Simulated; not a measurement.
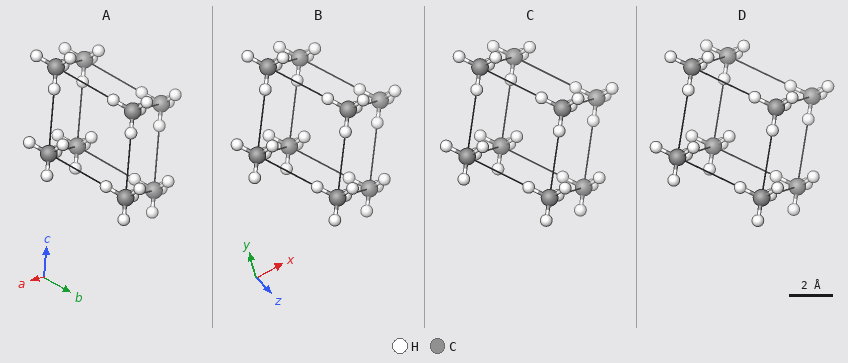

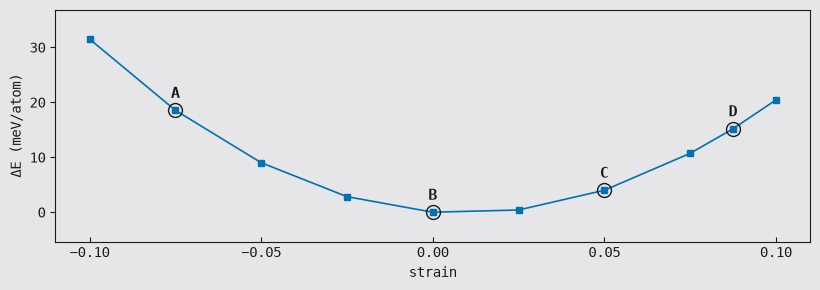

A scan of a crystal of H4C (I-43m): the cell is strained along x alone, with the atoms kept at their fractional coordinates. x, y and z are the Cartesian axes of the input. The lettered frames are marked on the plot. A ball-and-stick model of the cell of the calculation, seen slightly off an axis.

Level of theory: DFT LDA, scalar-relativistic, plane waves, PAW. (plane-wave cutoff 420 eV; k-point mesh 6 × 6 × 6; occupations gaussian; smearing width 0.05 eV; no spin polarisation). Energies (free energies at the smearing named) are counted from the cell as listed in its source, which wasn't relaxed.

**What does the scan show?**

The lowest computed point lies at the strain 0.00 (0.0 meV/atom). The unrelaxed reference is under a pressure of 0.6 GPa, which tilts the curve. The distortion takes the space group from I-43m to I-42m. At the strain −0.10 the cell of the drawing goes a 4.294 → 4.155 Å, b 4.294 → 4.155 Å, c 4.294 → 4.155 Å, α 109.5° → 115.1°, β 109.5° → 106.8°, γ 109.5° → 106.8°.

The computed points:

```tsv
strain	ΔE (meV/atom)
−0.1000	31.5
−0.0750	18.5
−0.0500	9.0
−0.0250	2.8
0.0000	0.0
0.0250	0.4
0.0500	4.0
0.0750	10.7
0.0875	15.2
0.1000	20.4
```

Timing: 10 of the runs behind this (LDA single point; inputs of 5 atoms) took 0.74 to 1.4 s of wall time each (median 0.82 s), on one thread (processor not recorded). Launch command: `dft run input.yaml --threads 1 --pin off --max-ram 1228MiB --backend cpu --events-out ev --progress --plain --runs-dir out`. The program was a development build.
